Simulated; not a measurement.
Si: geometry relaxation

The run: geometry relaxation of Si (2 atoms in the cell). Method and program: DFT PBE+D3(BJ), scalar-relativistic, plane waves, PAW, no spin polarisation.

The structure derives from an entry of the Crystallography Open Database. Figures and captions count atoms from 1; the log counts them from 0 in places.

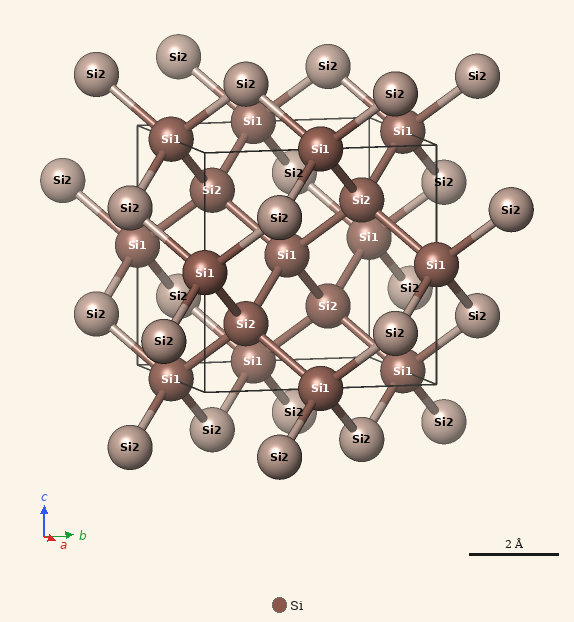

**Figure 1.** The structure as given in the input (ball-and-stick view of the cell 4 times as large as that of the calculation, set on its symmetry axes, seen slightly off an axis; neighbours outside the cell are drawn fainter; atoms are numbered from 1 in the order of the input). Near neighbours in the crystal (not all of them lie inside the picture): Si has 4 Si at 2.35 Å.

### Summary

- outcome: converged
- space group (tolerance 0.01 Å): Fd-3m (227)
- electrons treated: 8
- free energy: −1272.2429 eV
- Fermi energy: 6.568 eV
- gap on the k-point mesh: 0.57 eV
- pressure: 0.00 GPa
- final volume: 39.84 Å³
- largest force (length of the vector) at the end: under 0.001 eV/Å
- final cell: a = 3.834 Å, b = 3.834 Å, c = 3.834 Å, α = 60.00°, β = 60.00°, γ = 60.00°
- hardware: 2 threads of Arm Neoverse V1, 24 GiB of memory available, shared host
- wall time: 2.7 s (CPU time 5.2 s)
- peak memory: 0.29 GiB

### The input
```yaml
crystal:
  lattice:
    - [0.0, 2.71547, 2.71547]
    - [2.71547, 0.0, 2.71547]
    - [2.71547, 2.71547, 0.0]
  atoms:
    - { symbol: Si, position: [0.5, 0.5, 0.5] }
    - { symbol: Si, position: [0.75, 0.75, 0.75] }
basis:
  ecutwfc: 420
kpoints:
  mp_grid: { grid: [10, 10, 10] }
hamiltonian:
  xc: pbe
  dispersion: d3bj
scf:
  occupations: { method: gaussian, width: 0.02 }
output:
  forces: true
  stress: true
  eigenvalues: true
  write_density: true
  write_potential: true
  elf: true
  volumetric_format: npy
relax:
  adjacent_minimum: "off"
  f_tol: 0.005
  max_steps: 80
  cell: { stress_tol: 0.05 }
```

Run as:
```bash
dft run input.yaml --threads 2 --pin off --max-ram 5120MiB --backend cpu --events-out ev --progress --plain --runs-dir out
```

### What the program printed
```
Engine: dft, aarch64-unknown-linux-gnu
Pseudopotentials: kind: paw
Pseudopotential: Si, paw, valence charge 4, recommended cutoff 420 eV (normal), Si.paw
Functional definition: PBE
  parameter kappa = 0.804
  parameter beta = 0.06672455060314922
  exchange = pbe_x(kappa = kappa, mu = beta*pi^2/3)
  correlation = pbe_c(beta = beta)
Crystal: 2 atoms, lattice volume = 40.047 Å³
Basis set: ecut = 420 eV, 749 PW (Γ), exchange–correlation on 54×54×54 points (8 copies of the dense FFT grid, shifted against one another)
Bands: 8, of which v1, the nominal top of the filled ones, is band 4 counted from 1 (3 counted from 0)
Symmetry: 48 space group operations
Space group: Fd-3m (ITA 227), of the structure as read, at distance tolerance 3.4e-5 Å
k-points: 47 of 1000
Non-local potential: Si, projectors of the file, l = 0: 2, l = 1: 2, l = 2: 2
PAW form: soft (Blöchl's): semilocal exchange-correlation on the pseudo side does not see the compensation charge
PAW one-centre angular grid: Si, 110 points (default); XC on 64 Gauss nodes
Initial density: superposition of atomic densities (neutral atoms: chi_scale 0, normalization atom), corrected by the library's trained network
Initial wavefunctions: pseudopotential atomic-orbital guess
Functional: x = pbe(κ = 0.804, μ = 0.2195149727645171), c = pbe(β = 0.06672455060314922)
SCF iter   1: F=—  HF=-1272.242177 eV  |F-HF|=—  |Δ(HF+E_count)|=         —  Δρ=1.16e-3  dr2=2.91e-4  ethr=1.77e-3  ⟨swp⟩=6.2  Hψ=3412  notcnv=0
preconditioner: auto → none  [insulator: Δε(μ)=0.580 eV  Ē_g=9.477 eV  σ=0.020 eV  W_gap=1.00  n_scr=8 (ndim 8)  ℏωp=16.6 eV  f_vac=0.000  D(μ)=0.00/eV (n_scr^D=0)  ε∞_Penn≈4.1]
SCF iter   2: F=—  HF=-1272.242574 eV  |F-HF|=—  |Δ(HF+E_count)|=   3.97e-4  Δρ=4.81e-4  dr2=4.72e-5  ethr=3.63e-6  ⟨swp⟩=2.1  Hψ=998  notcnv=0
SCF iter   3: F=—  HF=-1272.242619 eV  |F-HF|=—  |Δ(HF+E_count)|=   4.53e-5  Δρ=9.60e-5  dr2=2.34e-6  ethr=5.90e-7  ⟨swp⟩=2.1  Hψ=567  notcnv=0
SCF iter   4: F=—  HF=-1272.242620 eV  |F-HF|=—  |Δ(HF+E_count)|=   1.36e-6  Δρ=2.21e-5  dr2=1.48e-7  ethr=2.92e-8  ⟨swp⟩=2.0  Hψ=564  notcnv=0
iter 5 did not close the SCF: its close was put off for the readings that it lacked (scf_convergence_deferred on its scf_iter line)
SCF iter   5: F=-1272.242621 eV  HF=-1272.242621 eV  |F-HF|=8.31e-10  |Δ(HF+E_count)|=   2.72e-8  Δρ=2.85e-6  dr2=1.53e-9  ethr=1.85e-9  ⟨swp⟩=2.0  Hψ=564  notcnv=0
SCF iter   6: F=-1272.242621 eV  HF=-1272.242621 eV  |F-HF|=5.46e-12  |Δ(HF+E_count)|=   1.01e-9  Δρ=3.90e-7  dr2=3.78e-11  ethr=1.91e-11  ⟨swp⟩=4.2  Hψ=1720  notcnv=0
SCF 1 converged in 6 iterations: F = -1272.242621 eV  dr2 = 3.78e-11
  greatest PAW one-centre occupation: 0.634 electrons in one spin orbital (limit 2), on the Si atom at site 1 (counted from 0), in its partial waves of l = 0
relax step   1: F+E_penalty+E_count = -1272.24262051 eV  Δ(F+E_penalty+E_count) = +0.000e0 eV  max|allowed force component| = 1.850e-17 eV/Å  Δτ_max = 0.0000 Å  P = -0.472 GPa  Ω = 40.047 Å³  (6 SCF iters, dr2 threshold 1.00e-7 eV, accepted)
Crystal: 2 atoms, lattice volume = 39.894 Å³
Initial density: handed on by an earlier stage of this run
Initial wavefunctions: those handed on with the density
iter 1 solved again at ethr=3.31e-7 eV; its pass at ethr=3.10e-3 eV (dr2=2.65e-5 eV) is discarded
SCF iter   1: F=—  HF=-1272.242937 eV  |F-HF|=—  |Δ(HF+E_count)|=         —  Δρ=2.22e-4  dr2=2.74e-5  ethr=3.31e-7  ⟨swp⟩=2.2  Hψ=3421  notcnv=0
preconditioner: auto → none  [insulator: Δε(μ)=0.575 eV  Ē_g=9.495 eV  σ=0.020 eV  W_gap=1.00  n_scr=8 (ndim 8)  ℏωp=16.6 eV  f_vac=0.000  D(μ)=0.00/eV (n_scr^D=0)  ε∞_Penn≈4.1]
SCF iter   2: F=—  HF=-1272.242929 eV  |F-HF|=—  |Δ(HF+E_count)|=   7.99e-6  Δρ=8.76e-5  dr2=3.83e-6  ethr=3.31e-7  ⟨swp⟩=1.4  Hψ=428  notcnv=0
SCF iter   3: F=-1272.242928 eV  HF=-1272.242928 eV  |F-HF|=2.26e-8  |Δ(HF+E_count)|=   7.15e-7  Δρ=9.98e-6  dr2=2.84e-8  ethr=2.50e-9  ⟨swp⟩=6.5  Hψ=2208  notcnv=0
SCF 2 converged in 3 iterations: F = -1272.242928 eV  dr2 = 2.84e-8
relax step   2: F+E_penalty+E_count = -1272.24292819 eV  Δ(F+E_penalty+E_count) = -3.077e-4 eV  max|allowed force component| = 6.939e-17 eV/Å  Δτ_max = 0.0000 Å  P = -0.126 GPa  Ω = 39.894 Å³  energy of the carried Pulay correction = +2.171e-5 eV  (3 SCF iters, dr2 threshold 2.00e-7 eV, accepted)
Crystal: 2 atoms, lattice volume = 39.839 Å³
iter 1 solved again at ethr=4.66e-8 eV; its pass at ethr=3.10e-3 eV (dr2=3.72e-6 eV) is discarded
SCF iter   1: F=—  HF=-1272.242959 eV  |F-HF|=—  |Δ(HF+E_count)|=         —  Δρ=8.37e-5  dr2=3.85e-6  ethr=4.66e-8  ⟨swp⟩=2.2  Hψ=3414  notcnv=0
preconditioner: auto → none  [insulator: Δε(μ)=0.571 eV  Ē_g=9.502 eV  σ=0.020 eV  W_gap=1.00  n_scr=8 (ndim 8)  ℏωp=16.6 eV  f_vac=0.000  D(μ)=0.00/eV (n_scr^D=0)  ε∞_Penn≈4.1]
SCF iter   2: F=—  HF=-1272.242958 eV  |F-HF|=—  |Δ(HF+E_count)|=   1.24e-6  Δρ=3.45e-5  dr2=5.79e-7  ethr=4.66e-8  ⟨swp⟩=1.4  Hψ=433  notcnv=0
SCF iter   3: F=-1272.242958 eV  HF=-1272.242958 eV  |F-HF|=5.45e-9  |Δ(HF+E_count)|=   3.87e-8  Δρ=4.35e-6  dr2=5.32e-9  ethr=4.97e-10  ⟨swp⟩=6.0  Hψ=2057  notcnv=0
SCF 3 converged in 3 iterations: F = -1272.242958 eV  dr2 = 5.32e-9
  greatest PAW one-centre occupation: 0.635 electrons in one spin orbital (limit 2), on the Si atom at site 1 (counted from 0), in its partial waves of l = 0
relax step   3: F+E_penalty+E_count = -1272.24295778 eV  Δ(F+E_penalty+E_count) = -2.959e-5 eV  max|allowed force component| = 1.388e-16 eV/Å  Δτ_max = 0.0000 Å  P = +0.001 GPa  Ω = 39.839 Å³  energy of the carried Pulay correction = +2.959e-5 eV  (3 SCF iters, dr2 threshold 3.98e-8 eV, accepted)
Initial wavefunctions: pseudopotential atomic-orbital guess (no wavefunctions were taken with the density)
iter 1 solved again at ethr=9.00e-8 eV; its pass at ethr=3.10e-3 eV (dr2=7.20e-6 eV) is discarded
SCF iter   1: F=—  HF=-1272.242922 eV  |F-HF|=—  |Δ(HF+E_count)|=         —  Δρ=5.82e-6  dr2=5.81e-9  ethr=9.00e-8  ⟨swp⟩=3.0  Hψ=4598  notcnv=0
preconditioner: auto → none  [insulator: Δε(μ)=0.570 eV  Ē_g=9.501 eV  σ=0.020 eV  W_gap=1.00  n_scr=8 (ndim 8)  ℏωp=16.6 eV  f_vac=0.000  D(μ)=0.00/eV (n_scr^D=0)  ε∞_Penn≈4.1]
SCF iter   2: F=—  HF=-1272.242922 eV  |F-HF|=—  |Δ(HF+E_count)|=   8.72e-8  Δρ=3.08e-6  dr2=1.71e-9  ethr=7.26e-11  ⟨swp⟩=2.0  Hψ=564  notcnv=0
SCF iter   3: F=—  HF=-1272.242922 eV  |F-HF|=—  |Δ(HF+E_count)|=   5.07e-9  Δρ=3.15e-7  dr2=4.39e-11  ethr=2.14e-11  ⟨swp⟩=2.1  Hψ=556  notcnv=0
SCF iter   4: F=-1272.242922 eV  HF=-1272.242922 eV  |F-HF|=6.82e-13  |Δ(HF+E_count)|=  3.18e-12  Δρ=1.33e-7  dr2=7.41e-12  ethr=1.00e-12  ⟨swp⟩=5.3  Hψ=1429  notcnv=0
SCF 4 converged in 4 iterations: F = -1272.242922 eV  dr2 = 7.41e-12
relax step   4: F+E_penalty+E_count = -1272.24292176 eV  Δ(F+E_penalty+E_count) = +3.602e-5 eV  max|allowed force component| = 7.401e-17 eV/Å  Δτ_max = 0.0000 Å  P = -0.001 GPa  Ω = 39.839 Å³  stress off target by 5.18e-4 GPa  SCF on the basis re-selected at this cell (its energy is not comparable with the rows above)  (4 SCF iters)
```

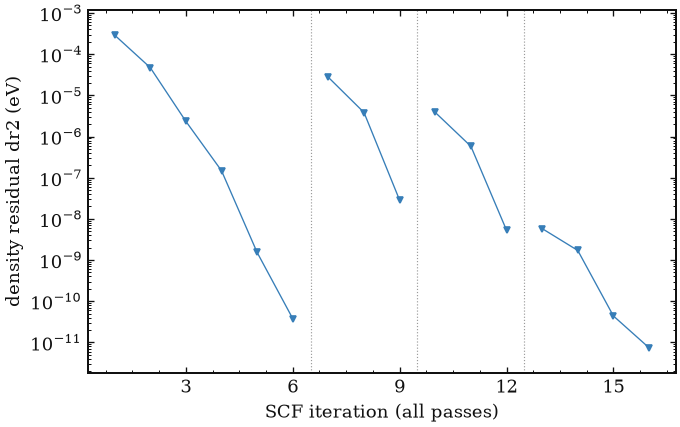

**Figure 2.** Convergence of the self-consistent field: density residual dr2 against the SCF iteration. The dotted lines part the SCF passes of the relaxation: geometry steps, rejected trials and re-solves on a re-selected basis. The passes take 6, 3, 3 and 4 iterations.

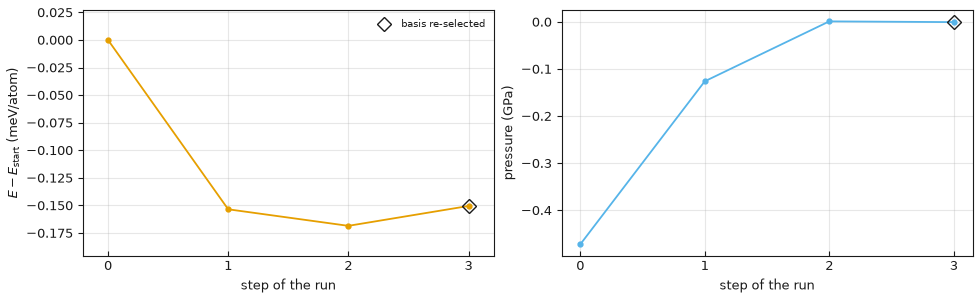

**Figure 3.** Progress of the relaxation, step by step (the first geometry is step 0 here and step 1 in the log). No atom moves by more than 0.005 Å relative to the cell. The volume changes by −0.5 %, with a = b = c 5.431 → 5.422 Å (−0.2 %). Among the contacts that change: Si1–Si2 2.352 → 2.348 Å. The space group stays Fd-3m (No. 227). After 2 geometry steps the energy has fallen by 0.2 meV per atom. All forces vanish by symmetry, so only the cell relaxes. The pressure goes from −0.47 to 0.00 GPa. A last SCF at the same geometry on a re-selected plane-wave basis shifts the energy by +0.0 meV per atom. (Atoms are counted from 1 in the order of the input.)

```
basis re-selected at this cell: Δ(F+E_penalty+E_count) = +3.602e-5 eV, ΔP = -0.002 GPa vs the last step (what re-selecting the basis moved, of the pressure what is left beyond the Pulay correction that the steps carried, after the strain that the cell walked since its last selection, with what the two solves' SCF thresholds leave and, on support functions, any second-order correction that the steps lacked; it is no measure of the basis error at this ecutwfc). This SCF's stress stands 5.18e-4 GPa from its target on what of the cell is left free (relax.cell.stress_tol is 5.00e-2 GPa) and its largest allowed force component is 7.40e-17 eV/Å (relax.f_tol is 5.00e-3 eV/Å): within both
SCF converged after 4 iterations
Free energy (F): -1272.242922 eV
Harris-Foulkes:  -1272.242922 eV  (|F-HF|=6.82e-13)
Internal energy: -1272.242922 eV  (E = F + TS)
E sigma→0 (E₀):  -1272.242922 eV
Fermi energy:    6.568145 eV
--- Per-component energies (eV) ---
  E_band       = 9.635797
  E_kinetic    = 81.019133
  E_local      = -54.515716  (includes V_loc(G=0)·N_el)
  E_nonlocal   = 52.094894
  E_hartree    = 14.854747
  E_xc         = -110.512745
  E_vxc        = -93.665069  (∫ρ·V_xc dr)
  E_paw        = -1025.632862  (= ΣΔE_a)
  E_vpaw       = -5.006934  (= ΣTr[D̂ρ^β])
  E_aug_tail   = 0.000012  (compensation charges beyond the density's cutoff)
  E_ewald      = -228.918756
  E_disp       = -0.631629  (pairwise vdW)
  E_smearing   = -0.000000  (= −TS)
  E_closure    = 0.000000  (closes the sum)
  Σ components = -1272.242922   (vs F -1272.242922, Δ=0.00e0)
--- Forces (eV/Å), atoms counted from 1 ---
  atom   1  Si    -0.00000000     0.00000000    -0.00000000
  atom   2  Si     0.00000000    -0.00000000     0.00000000
  max |Σ_I F_I| component: 6.94e-18 eV/Å
--- Stress (GPa, compression-positive) ---
       -0.000518      -0.000000       0.000000
       -0.000000      -0.000518      -0.000000
       -0.000000      -0.000000      -0.000518
  P = ⅓ Tr σ = -0.0005 GPa (-0.005 kbar)
--- Band table (eV; the first three rows and the last of 47) ---
  k-point 0: bands = ["-5.7134", "6.2832", "6.2832", "6.2832", "8.8460", "8.8460", "8.8460", "9.7057"]
  k-point 1: bands = ["-5.5819", "5.1370", "6.0836", "6.0836", "8.8671", "9.1397", "9.1397", "10.6181"]
  k-point 2: bands = ["-5.1937", "3.2687", "5.7010", "5.7010", "8.5182", "9.6491", "9.6491", "12.3777"]
  k-point 46: bands = ["-1.4017", "-1.4017", "2.4884", "2.4884", "9.7145", "9.7145", "12.2234", "12.2234"]
--- Relaxed structure (3 steps of the walk, 3 accepted, 1 SCFs on fresh bases) ---
  F+E_penalty+E_count = -1272.24292176 eV   max|allowed force component| = 7.401e-17 eV/Å   (the final SCF, on the basis selected at the relaxed cell)
  cell:  # Å, volume = 39.8385 Å³
    - [-2.4203017156254052e-34, 2.710760215943043, 2.710760215943043]
    - [2.710760215943043, 3.10499233254575e-34, 2.710760215943043]
    - [2.710760215943043, 2.710760215943043, 2.786531580489775e-34]
  atoms:
    - { symbol: Si, position: [0.5000000000000001, 0.5000000000000001, 0.5000000000000001] }
    - { symbol: Si, position: [0.7500000000000001, 0.7500000000000001, 0.7500000000000001] }
```

### Trajectory as extended XYZ (Å, eV, eV/Å), 4 frames, from step=1 to step=4
```
2
Lattice="0.0000 2.7155 2.7155 2.7155 0.0000 2.7155 2.7155 2.7155 0.0000" Properties=species:S:1:pos:R:3:forces:R:3 step=1 energy=-1272.24262 pressure_GPa=-0.47
Si    2.7155    2.7155    2.7155    0.0000   0.0000   0.0000
Si    4.0732    4.0732    4.0732    0.0000   0.0000   0.0000
2
Lattice="0.0000 2.7120 2.7120 2.7120 0.0000 2.7120 2.7120 2.7120 0.0000" Properties=species:S:1:pos:R:3:forces:R:3 step=2 energy=-1272.24293 pressure_GPa=-0.13
Si    2.7120    2.7120    2.7120    0.0000   0.0000   0.0000
Si    4.0680    4.0680    4.0680    0.0000   0.0000   0.0000
2
Lattice="0.0000 2.7108 2.7108 2.7108 0.0000 2.7108 2.7108 2.7108 0.0000" Properties=species:S:1:pos:R:3:forces:R:3 step=3 energy=-1272.24296 pressure_GPa=0.00
Si    2.7108    2.7108    2.7108    0.0000   0.0000   0.0000
Si    4.0661    4.0661    4.0661    0.0000   0.0000   0.0000
2
Lattice="0.0000 2.7108 2.7108 2.7108 0.0000 2.7108 2.7108 2.7108 0.0000" Properties=species:S:1:pos:R:3:forces:R:3 step=4 energy=-1272.24292 pressure_GPa=-0.00
Si    2.7108    2.7108    2.7108    0.0000   0.0000   0.0000
Si    4.0661    4.0661    4.0661    0.0000   0.0000   0.0000
```

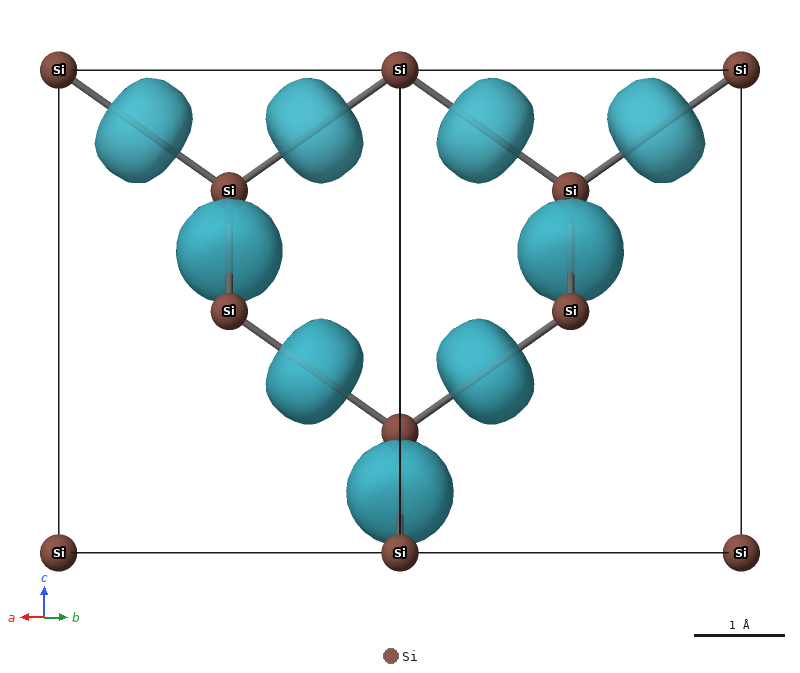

**Figure 4.** Isosurface of the electron localisation function at 0.85 (cyan), seen along [110]. Only the valence region is drawn (cores and ρ < 0.01 e/Å³ removed). Sticks mark near contacts. The outline is the cell set on symmetry axes. The ELF exceeds this value in 16 regions between bonded Si–Si atoms (shared pairs), counted in one cell of 8 atoms.  Values along some short contacts: Si–Si (2.35 Å): the ELF peaks at about 0.95 between the atoms, which marks a covalent bond. The plotted fields are those of the smooth pseudo-waves, so they aren't physical inside the PAW spheres.

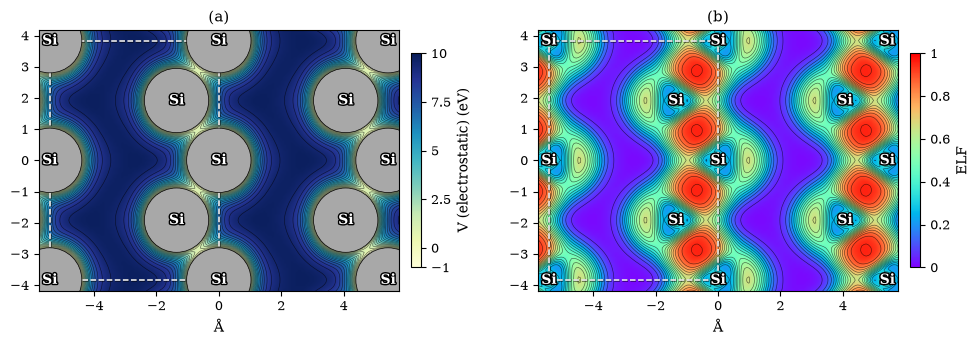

**Figure 5.** (a) electrostatic potential (local pseudopotential plus Hartree) felt by an electron; (b) electron localisation function on the (101) plane of the conventional cell. Grey discs, where drawn, cover atomic cores. Atoms in the plane: Si. Outside the cores the potential energy rises away from the atoms and is highest about 2.3 Å from the nearest atoms; outside the discs it spans about 10 eV, and its zero is arbitrary.
